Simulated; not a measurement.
Run report: NaTi$_{8}$Al$_{24}$, nudged elastic band (part 3 of 3)

NaTi$_{8}$Al$_{24}$ (slab, 33 atoms in the cell); DFT PBE, scalar-relativistic, plane waves, PAW, no spin polarisation; cutoff 420 eV, 4×4×1 k-mesh, Gaussian smearing of 0.1 eV. The structure derives from an entry of the Crystallography Open Database. The input holds or restrains some coordinates. It belongs to a series of runs on one base structure; here: climbing-image band for a hop of Na.

Output, continued:
```
  k-point 1: bands = ["-55.7721", "-55.7512", "-55.7410", "-55.7253", "-55.7125", "-55.7087", "-55.7000", "-55.6944", "-52.7861", "-32.1179", "-32.1025", "-32.0941", "-32.0920", "-32.0818", "-32.0720", "-32.0682", "-32.0641", "-32.0611", "-32.0599", "-32.0539", "-32.0511", "-32.0479", "-32.0462", "-32.0392", "-32.0245", "-31.9566", "-31.9376", "-31.9300", "-31.9214", "-31.9079", "-31.9029", "-31.8976", "-31.8780", "-24.7113", "-24.6993", "-24.6915", "-8.1838", "-7.4283", "-7.0796", "-6.3560", "-5.9240", "-5.8956", "-5.3290", "-5.0912", "-5.0669", "-5.0591", "-5.0404", "-4.9052", "-4.1607", "-4.1270", "-4.0396", "-4.0102", "-3.2522", "-3.2261", "-3.2138", "-3.1915", "-3.0867", "-2.0296", "-1.9419", "-1.8560", "-1.8353", "-1.7903", "-1.7455", "-1.7301", "-1.4909", "-0.9740", "-0.9483", "-0.8841", "-0.6399", "-0.6203", "-0.5837", "-0.3616", "-0.2600", "-0.2092", "-0.2029", "0.0101", "0.1572", "0.2632", "0.2717", "0.2833", "0.2979", "0.4589", "0.4890", "0.5170", "0.5375", "0.5596", "0.5782", "0.8924", "0.9161", "0.9676", "1.3453", "1.3735", "1.4440", "1.5577", "1.6271", "1.7232", "1.7369", "1.7505", "1.8430", "1.9583", "1.9751", "2.0031", "2.0114", "2.1184", "2.3216", "2.4004", "2.4195", "2.4870", "2.5254", "2.5262", "2.5596", "2.5698", "2.6555", "2.6652", "2.6823", "2.7835", "3.0280", "3.2017", "3.6573", "3.6765", "3.7239", "3.7757"]
  k-point 2: bands = ["-55.7721", "-55.7512", "-55.7410", "-55.7253", "-55.7125", "-55.7087", "-55.7000", "-55.6944", "-52.7861", "-32.1166", "-32.1007", "-32.0940", "-32.0937", "-32.0833", "-32.0719", "-32.0682", "-32.0614", "-32.0611", "-32.0571", "-32.0543", "-32.0539", "-32.0487", "-32.0478", "-32.0392", "-32.0246", "-31.9566", "-31.9376", "-31.9300", "-31.9214", "-31.9079", "-31.9029", "-31.8976", "-31.8780", "-24.7113", "-24.6993", "-24.6915", "-7.7545", "-7.7476", "-7.0223", "-7.0120", "-5.5911", "-5.5805", "-5.5608", "-5.5537", "-5.0569", "-5.0313", "-4.6749", "-4.6454", "-4.6340", "-4.6303", "-3.1158", "-3.1053", "-3.0997", "-3.0990", "-3.0903", "-3.0860", "-3.0160", "-2.9869", "-2.4712", "-2.4461", "-1.4257", "-1.3833", "-1.3770", "-1.3722", "-1.3644", "-1.3573", "-1.0103", "-0.9829", "-0.9770", "-0.9750", "-0.2994", "-0.2953", "-0.2144", "-0.1273", "-0.0235", "0.0685", "0.1105", "0.1260", "0.2667", "0.3177", "0.3277", "0.3606", "0.4163", "0.4205", "0.4719", "0.5026", "0.5362", "0.5443", "0.9184", "0.9276", "1.2239", "1.2968", "1.3620", "1.3742", "1.3993", "1.4029", "1.7243", "1.7289", "1.8736", "1.9544", "2.0834", "2.1601", "2.1826", "2.2240", "2.2744", "2.2833", "2.3612", "2.3803", "2.5050", "2.5140", "2.5342", "2.5448", "2.5487", "2.6239", "2.6950", "3.0241", "3.0630", "3.1887", "3.2438", "3.2818", "3.2888", "3.5702"]
  k-point 9: bands = ["-55.7719", "-55.7515", "-55.7405", "-55.7263", "-55.7119", "-55.7092", "-55.6981", "-55.6958", "-52.7861", "-32.1159", "-32.1015", "-32.0913", "-32.0870", "-32.0862", "-32.0709", "-32.0651", "-32.0609", "-32.0606", "-32.0576", "-32.0519", "-32.0518", "-32.0505", "-32.0503", "-32.0418", "-32.0334", "-31.9493", "-31.9475", "-31.9306", "-31.9206", "-31.9133", "-31.9060", "-31.8888", "-31.8756", "-24.7113", "-24.6993", "-24.6915", "-7.1769", "-7.1670", "-7.1579", "-7.1528", "-6.4745", "-6.4604", "-6.4548", "-6.4472", "-4.5573", "-4.5259", "-4.5228", "-4.5151", "-3.0173", "-2.9938", "-2.9874", "-2.9804", "-2.6729", "-2.6536", "-2.6528", "-2.6354", "-2.5828", "-2.5648", "-2.5603", "-2.5554", "-2.0715", "-2.0561", "-2.0496", "-2.0470", "-1.6542", "-1.5797", "-1.5736", "-1.5674", "-0.9842", "-0.9344", "-0.9257", "-0.9222", "-0.7056", "-0.6972", "-0.6951", "-0.6912", "0.0738", "0.1576", "0.1665", "0.1806", "0.3878", "0.4138", "0.4208", "0.4278", "0.6083", "0.7275", "0.7395", "0.7809", "1.1748", "1.1918", "1.2017", "1.2110", "1.7849", "1.8318", "1.8907", "1.9042", "1.9239", "1.9848", "1.9962", "2.0071", "2.0079", "2.0125", "2.0196", "2.0472", "2.4680", "2.6001", "2.6193", "2.6387", "2.6580", "2.6635", "2.6773", "2.6976", "2.7210", "2.7274", "2.7487", "2.7707", "2.8297", "2.8790", "2.8850", "2.8887", "2.9063", "3.7075"]
this run last wrote the band of iteration 3 to [file]
--- NEB band (7 images, 3 band iterations, 114 SCF iterations) ---
  forward barrier  = 0.127599 eV
  backward barrier = 0.120651 eV
  lagrangian_above_aufbau_ev (what the smearing adds, to first order; not taken off the barriers): saddle image -0.044016 eV, end points -0.043042 and -0.044592 eV
  climbing image's point = of an order that was not read
  energies are F+E_penalty+E_count in eV, relative to image 0
  image     s (Å)  Δ vs image 0  max|band force component| (eV/Å)
      0    0.0000      0.000000                                 —
      1    0.4692      0.034850                          1.984e-2
      2    0.9386      0.099221                          4.277e-2
  *   3    1.4077      0.127599                          3.977e-2
      4    1.8855      0.099245                          4.303e-2
      5    2.3633      0.038894                          2.290e-2
      6    2.8411      0.006948                                 —
  climbing-image geometry (image 3):
  cell:  # Å, volume = 1581.0678 Å³
    - [7.8665414432, 0.0, 0.0]
    - [0.0, 8.0154941126, 0.0]
    - [0.0, 0.0, 25.0747359983]
  atoms:
    - { symbol: Al, position: [0.25, 0.0, 0.33898661980000006] }
    - { symbol: Al, position: [0.25, 0.49999999999999994, 0.33898661980000006] }
    - { symbol: Al, position: [0.75, 0.0, 0.33898661980000006] }
    - { symbol: Al, position: [0.75, 0.49999999999999994, 0.33898661980000006] }
    - { symbol: Al, position: [0.5, 0.24999999999999997, 0.33898661980000006] }
    - { symbol: Al, position: [0.5, 0.7499999999999999, 0.33898661980000006] }
    - { symbol: Al, position: [0.0, 0.24999999999999997, 0.33898661980000006] }
    - { symbol: Al, position: [0.0, 0.7499999999999999, 0.33898661980000006] }
    - { symbol: Ti, position: [0.5, 0.0, 0.4145827908] }
    - { symbol: Ti, position: [0.5, 0.49999999999999994, 0.4145827908] }
    - { symbol: Ti, position: [0.0, 0.0, 0.4145827908] }
    - { symbol: Ti, position: [0.0, 0.49999999999999994, 0.4145827908] }
    - { symbol: Al, position: [0.75, 0.24999999999999997, 0.42276581290000004] }
    - { symbol: Al, position: [0.75, 0.7499999999999999, 0.42276581290000004] }
    - { symbol: Al, position: [0.25, 0.24999999999999997, 0.42276581290000004] }
    - { symbol: Al, position: [0.25, 0.7499999999999999, 0.42276581290000004] }
    - { symbol: Al, position: [0.5000349548209686, 0.24975795061433753, 0.49831924396512667] }
    - { symbol: Al, position: [0.5001858184986406, 0.7498686921502589, 0.4985174147060004] }
    - { symbol: Al, position: [0.00042159736744577054, 0.25083306726881466, 0.4987815829107586] }
    - { symbol: Al, position: [-0.00041677135164530437, 0.7495312429305618, 0.4984331447391667] }
    - { symbol: Ti, position: [0.7500558100651691, 0.0002997287927368504, 0.5055368875917844] }
    - { symbol: Ti, position: [0.7479852116002498, 0.4999411507528104, 0.5050155270724612] }
    - { symbol: Ti, position: [0.2502433423854611, -0.0016929331585477819, 0.5053796194331442] }
    - { symbol: Ti, position: [0.25158645233053656, 0.5011551285858103, 0.5040561839241179] }
    - { symbol: Al, position: [0.49976067496524057, -0.002640754136236892, 0.5822339782704524] }
    - { symbol: Al, position: [0.49821936808600614, 0.5003075485208434, 0.5834305149416101] }
    - { symbol: Al, position: [0.0008865657143522592, -0.001050143859037344, 0.5819250446185781] }
    - { symbol: Al, position: [-0.0011580931174333424, 0.5044296809684823, 0.5806812717545022] }
    - { symbol: Al, position: [0.7491466565341641, 0.251577370922702, 0.582476147773349] }
    - { symbol: Al, position: [0.7479374470697262, 0.7490892502155186, 0.5823026546008595] }
    - { symbol: Al, position: [0.25475139394308555, 0.2491730993817808, 0.5810405590052281] }
    - { symbol: Al, position: [0.2503460532492259, 0.747253122291685, 0.5836637299790569] }
    - { symbol: Na, position: [0.12678554107111312, 0.3763099054377784, 0.6857134811168579] }
```

The last band as extended XYZ (Å, eV, eV/Å):
```
33
Lattice="7.8665 0.0000 0.0000 0.0000 8.0155 0.0000 0.0000 0.0000 25.0747" Properties=species:S:1:pos:R:3:forces:R:3 image=0 energy=-34384.58753
Al    1.9666    0.0000    8.5000    0.0000   0.0000  -0.1347
Al    1.9666    4.0077    8.5000    0.0000   0.0000  -0.1238
Al    5.8999    0.0000    8.5000    0.0000   0.0000  -0.1293
Al    5.8999    4.0077    8.5000    0.0000   0.0000  -0.1216
Al    3.9333    2.0039    8.5000   -0.0058  -0.0138  -0.1176
Al    3.9333    6.0116    8.5000   -0.0058   0.0138  -0.1176
Al    0.0000    2.0039    8.5000    0.0058  -0.0137  -0.1176
Al    0.0000    6.0116    8.5000    0.0058   0.0137  -0.1176
Ti    3.9333    0.0000   10.3956    0.0109   0.0002   0.3274
Ti    3.9333    4.0077   10.3956    0.0039   0.0001   0.2705
Ti    0.0000    0.0000   10.3956   -0.0108   0.0002   0.3274
Ti    0.0000    4.0077   10.3956   -0.0038   0.0001   0.2705
Al    5.8999    2.0039   10.6007    0.0001  -0.0339  -0.0314
Al    5.8999    6.0116   10.6007    0.0001   0.0341  -0.0314
Al    1.9666    2.0039   10.6007    0.0001  -0.0462  -0.0775
Al    1.9666    6.0116   10.6007    0.0001   0.0465  -0.0775
Al    3.9317    2.0108   12.5009   -0.0009   0.0010   0.0015
Al    3.9317    6.0049   12.5008   -0.0011  -0.0012   0.0017
Al    0.0017    2.0107   12.5009    0.0011   0.0012   0.0016
Al    0.0017    6.0049   12.5009    0.0011  -0.0011   0.0017
Ti    5.9000    0.0000   12.6806   -0.0003   0.0001  -0.0014
Ti    5.9000    4.0078   12.6677    0.0002   0.0002  -0.0005
Ti    1.9666    0.0001   12.6790    0.0001  -0.0002   0.0001
Ti    1.9666    4.0078   12.6218    0.0002  -0.0001  -0.0023
Al    3.9300    0.0001   14.5868    0.0001   0.0000  -0.0004
Al    3.9337    4.0079   14.6014   -0.0025  -0.0001   0.0015
Al    0.0033    0.0001   14.5870    0.0001   0.0000  -0.0006
Al   -0.0002    4.0079   14.6017    0.0024  -0.0001   0.0013
Al    5.9000    2.0158   14.5930   -0.0002  -0.0017   0.0001
Al    5.9000    5.9999   14.5930   -0.0002   0.0017  -0.0001
Al    1.9667    2.0138   14.6130    0.0000   0.0016   0.0000
Al    1.9667    6.0020   14.6129   -0.0001  -0.0018  -0.0001
Na    1.9680    4.0084   17.0479   -0.0005  -0.0002  -0.0023
33
Lattice="7.8665 0.0000 0.0000 0.0000 8.0155 0.0000 0.0000 0.0000 25.0747" Properties=species:S:1:pos:R:3:forces:R:3 image=3 energy=-34384.45993
Al    1.9666    0.0000    8.5000   -0.0029  -0.0113  -0.1318
Al    1.9666    4.0077    8.5000   -0.0018   0.0107  -0.1242
Al    5.8999    0.0000    8.5000    0.0048  -0.0036  -0.1290
Al    5.8999    4.0077    8.5000    0.0048   0.0041  -0.1230
Al    3.9333    2.0039    8.5000   -0.0004  -0.0108  -0.1142
Al    3.9333    6.0116    8.5000   -0.0089   0.0103  -0.1242
Al    0.0000    2.0039    8.5000   -0.0005  -0.0076  -0.1026
Al    0.0000    6.0116    8.5000    0.0036   0.0073  -0.1223
Ti    3.9333    0.0000   10.3956    0.0062  -0.0051   0.2886
Ti    3.9333    4.0077   10.3956    0.0026   0.0081   0.2792
Ti    0.0000    0.0000   10.3956   -0.0065   0.0056   0.3343
Ti    0.0000    4.0077   10.3956   -0.0041  -0.0020   0.2870
Al    5.8999    2.0039   10.6007    0.0093  -0.0256  -0.0418
Al    5.8999    6.0116   10.6007   -0.0076   0.0245  -0.0471
Al    1.9666    2.0039   10.6007   -0.0006  -0.0307  -0.0527
Al    1.9666    6.0116   10.6007    0.0039   0.0285  -0.0774
Al    3.9335    2.0019   12.4952    0.0013   0.0037   0.0000
Al    3.9347    6.0106   12.5002   -0.0073  -0.0023   0.0017
Al    0.0033    2.0106   12.5068    0.0029   0.0135  -0.0027
Al   -0.0033    6.0079   12.4981    0.0091  -0.0097  -0.0035
Ti    5.9003    0.0024   12.6762   -0.0096   0.0029   0.0371
Ti    5.8841    4.0073   12.6631   -0.0040  -0.0017   0.0015
Ti    1.9686   -0.0136   12.6723    0.0085  -0.0029  -0.0130
Ti    1.9791    4.0170   12.6391   -0.0022  -0.0053  -0.0333
Al    3.9314   -0.0212   14.5994    0.0037  -0.0009   0.0097
Al    3.9193    4.0102   14.6294    0.0089   0.0028  -0.0116
Al    0.0070   -0.0084   14.5916   -0.0007  -0.0131   0.0072
Al   -0.0091    4.0433   14.5604   -0.0008   0.0000  -0.0182
Al    5.8932    2.0165   14.6054   -0.0158   0.0027  -0.0009
Al    5.8837    6.0043   14.6011   -0.0023  -0.0019   0.0152
Al    2.0040    1.9972   14.5694    0.0015   0.0015  -0.0197
Al    1.9694    5.9896   14.6352    0.0047   0.0076  -0.0082
Na    0.9974    3.0163   17.1941    0.0002   0.0008   0.0398
33
Lattice="7.8665 0.0000 0.0000 0.0000 8.0155 0.0000 0.0000 0.0000 25.0747" Properties=species:S:1:pos:R:3:forces:R:3 image=6 energy=-34384.58058
Al    1.9666    0.0000    8.5000   -0.0063  -0.0136  -0.1254
Al    1.9666    4.0077    8.5000   -0.0063   0.0136  -0.1254
Al    5.8999    0.0000    8.5000    0.0063  -0.0136  -0.1254
Al    5.8999    4.0077    8.5000    0.0063   0.0136  -0.1254
Al    3.9333    2.0039    8.5000    0.0000   0.0000  -0.1105
Al    3.9333    6.0116    8.5000    0.0000   0.0000  -0.1293
Al    0.0000    2.0039    8.5000    0.0000   0.0000  -0.0871
Al    0.0000    6.0116    8.5000    0.0000   0.0000  -0.1255
Ti    3.9333    0.0000   10.3956    0.0000   0.0014   0.2708
Ti    3.9333    4.0077   10.3956    0.0000  -0.0013   0.2708
Ti    0.0000    0.0000   10.3956    0.0000   0.0213   0.3120
Ti    0.0000    4.0077   10.3956    0.0000  -0.0213   0.3119
Al    5.8999    2.0039   10.6007    0.0222   0.0000  -0.0436
Al    5.8999    6.0116   10.6007   -0.0045   0.0000  -0.0674
Al    1.9666    2.0039   10.6007   -0.0222   0.0000  -0.0436
Al    1.9666    6.0116   10.6007    0.0046   0.0000  -0.0674
Al    3.9333    2.0039   12.4908    0.0000  -0.0001   0.0088
Al    3.9333    6.0116   12.4959    0.0000   0.0000  -0.0008
Al    0.0000    2.0039   12.5209    0.0000  -0.0001  -0.0079
Al    0.0000    6.0116   12.4954    0.0000   0.0000   0.0067
Ti    5.8941   -0.0038   12.6610   -0.0020   0.0004  -0.0008
Ti    5.8941    4.0116   12.6610   -0.0020  -0.0004  -0.0007
Ti    1.9724   -0.0038   12.6610    0.0021   0.0004  -0.0008
Ti    1.9724    4.0116   12.6610    0.0021  -0.0004  -0.0007
Al    3.9333   -0.0216   14.6057    0.0000   0.0024   0.0003
Al    3.9333    4.0294   14.6057    0.0000  -0.0024   0.0004
Al    0.0000   -0.0412   14.5884    0.0000  -0.0041   0.0039
Al    0.0000    4.0490   14.5884    0.0000   0.0041   0.0040
Al    5.8553    2.0039   14.5977   -0.0049   0.0000   0.0040
Al    5.8852    6.0116   14.6106    0.0025   0.0000   0.0012
Al    2.0113    2.0039   14.5976    0.0049   0.0000   0.0041
Al    1.9814    6.0116   14.6106   -0.0025   0.0000   0.0012
Na    0.0004    2.0042   17.0979   -0.0001  -0.0001  -0.0122
```

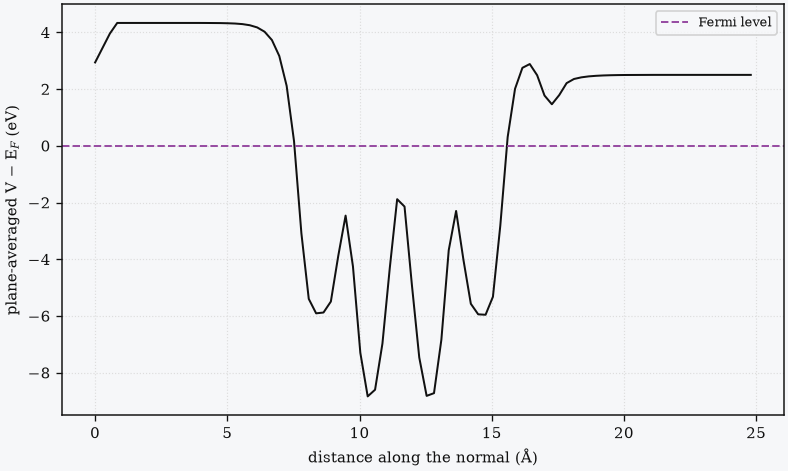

Fig. 1: Plane average of the electrostatic potential energy of an electron across the cell, from the Fermi level. The vacuum level lies 2.50 eV above the Fermi level on the upper side and 4.33 eV on the lower.

Key numbers:

```csv
quantity,value
outcome,converged under the restraints of the input
"highest image above the start",0.128 eV
"highest image above the end",0.121 eV
electrons treated,177
hardware,"4 threads of AMD EPYC (Zen 5), 16 GiB of memory available, shared host"
wall time,3.8 min (CPU time 15 min)
peak memory,7.7 GiB
```

Notes:

The order of the saddle point was not checked.
